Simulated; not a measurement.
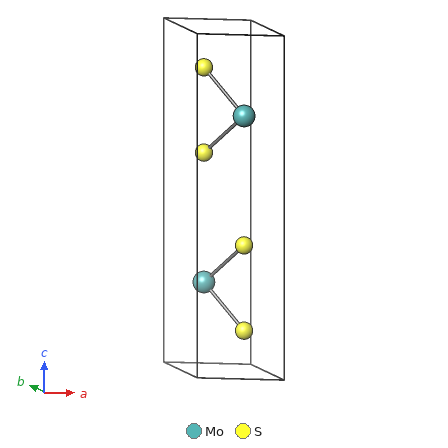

System: MoS₂, space group P6_3/mmc (No. 194). The picture shows the cell.

The given structure:
```
CELL_PARAMETERS angstrom
3.14143 0.00000 0.00000
-1.57072 2.72056 0.00000
0.00000 0.00000 12.57882
ATOMIC_POSITIONS crystal
Mo 0.33333 0.66667 0.25000
Mo 0.66667 0.33333 0.75000
S 0.33333 0.66667 0.62605
S 0.66667 0.33333 0.12605
S 0.33333 0.66667 0.87395
S 0.66667 0.33333 0.37395
```

Calculation: one atom of a crystal moved along a line, all else fixed, by plane-wave density functional theory with PAW datasets, free energies less that of the undisturbed cell, pressure positive in compression; scalar-relativistic. Level: PBEsol, no spin polarisation.

- wave cutoff: 420 eV
- k mesh: 12×12×2
- occupations: Gaussian
- smearing width: 0.05 eV
- k shift: (0, 0, 0) (mesh steps)
- start: relaxed
- moved atom: 1
- direction: (−0.5, −0.866, 0) (Cartesian unit vector)

The points at displacement −0.08, −0.04, 0.02, 0.06 and 0.1 follow from computed ones by symmetry.

What does the calculation give for the energy change, force along the direction (sum over moved atoms), pressure and gap on the k mesh against displacement? The displacement takes the values −0.10, −0.08, −0.06, −0.04, −0.02, 0.00, 0.02, 0.04, 0.06, 0.08, 0.09, 0.10 Å.

The energy rises on both sides of the starting structure, which is therefore a minimum along this path. The energy change is 0.1043 eV/cell at displacement −0.10 Å and 0.1043 eV/cell at 0.10 Å; the lowest computed point is at displacement 0.00 Å (0.0000 eV/cell). The force along the direction (sum over moved atoms) falls from 2.08 eV/Å at displacement −0.10 Å to −2.08 eV/Å at 0.10 Å, and changes sign near 0.00 Å. The pressure goes from 0.327 GPa at displacement −0.10 Å to 0.327 GPa at 0.10 Å, not monotonically, with a low of −0.004 GPa at 0.00 Å.

```json
{"displacement (Å)": "-0.10", "energy change (eV/cell)": "0.1043", "force along the direction (sum over moved atoms) (eV/Å)": "2.08", "pressure (GPa)": "0.327", "gap on the k mesh (eV)": "0.940"}
{"displacement (Å)": "-0.08", "energy change (eV/cell)": "0.0668", "force along the direction (sum over moved atoms) (eV/Å)": "1.67", "pressure (GPa)": "0.208", "gap on the k mesh (eV)": "0.946"}
{"displacement (Å)": "-0.06", "energy change (eV/cell)": "0.0376", "force along the direction (sum over moved atoms) (eV/Å)": "1.25", "pressure (GPa)": "0.116", "gap on the k mesh (eV)": "0.953"}
{"displacement (Å)": "-0.04", "energy change (eV/cell)": "0.0167", "force along the direction (sum over moved atoms) (eV/Å)": "0.84", "pressure (GPa)": "0.049", "gap on the k mesh (eV)": "0.962"}
{"displacement (Å)": "-0.02", "energy change (eV/cell)": "0.0042", "force along the direction (sum over moved atoms) (eV/Å)": "0.42", "pressure (GPa)": "0.010", "gap on the k mesh (eV)": "0.971"}
{"displacement (Å)": "0.00", "energy change (eV/cell)": "0.0000", "force along the direction (sum over moved atoms) (eV/Å)": "0.00", "pressure (GPa)": "-0.004", "gap on the k mesh (eV)": "0.980"}
{"displacement (Å)": "0.02", "energy change (eV/cell)": "0.0042", "force along the direction (sum over moved atoms) (eV/Å)": "-0.42", "pressure (GPa)": "0.010", "gap on the k mesh (eV)": "0.971"}
{"displacement (Å)": "0.04", "energy change (eV/cell)": "0.0167", "force along the direction (sum over moved atoms) (eV/Å)": "-0.84", "pressure (GPa)": "0.049", "gap on the k mesh (eV)": "0.962"}
{"displacement (Å)": "0.06", "energy change (eV/cell)": "0.0376", "force along the direction (sum over moved atoms) (eV/Å)": "-1.25", "pressure (GPa)": "0.116", "gap on the k mesh (eV)": "0.953"}
{"displacement (Å)": "0.08", "energy change (eV/cell)": "0.0668", "force along the direction (sum over moved atoms) (eV/Å)": "-1.67", "pressure (GPa)": "0.208", "gap on the k mesh (eV)": "0.946"}
{"displacement (Å)": "0.09", "energy change (eV/cell)": "0.0845", "force along the direction (sum over moved atoms) (eV/Å)": "-1.87", "pressure (GPa)": "0.264", "gap on the k mesh (eV)": "0.943"}
{"displacement (Å)": "0.10", "energy change (eV/cell)": "0.1043", "force along the direction (sum over moved atoms) (eV/Å)": "-2.08", "pressure (GPa)": "0.327", "gap on the k mesh (eV)": "0.940"}
```

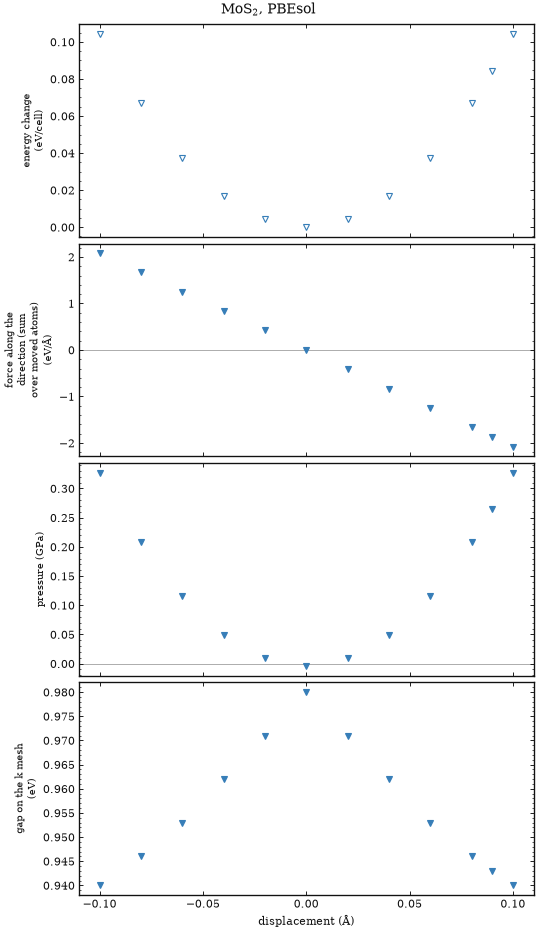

Cost: 7 of the runs behind this (PBEsol single point; inputs of 6 atoms) took 4.8 to 34 s of wall time each (median 28 s), on one thread of Intel Xeon Platinum 8488C (Sapphire Rapids). Launch command: `dft run input.yaml --threads 1 --pin off --max-ram 2560MiB --backend cpu --events-out ev --progress --plain --runs-dir out`. The hosts were shared, and the program was a development build.
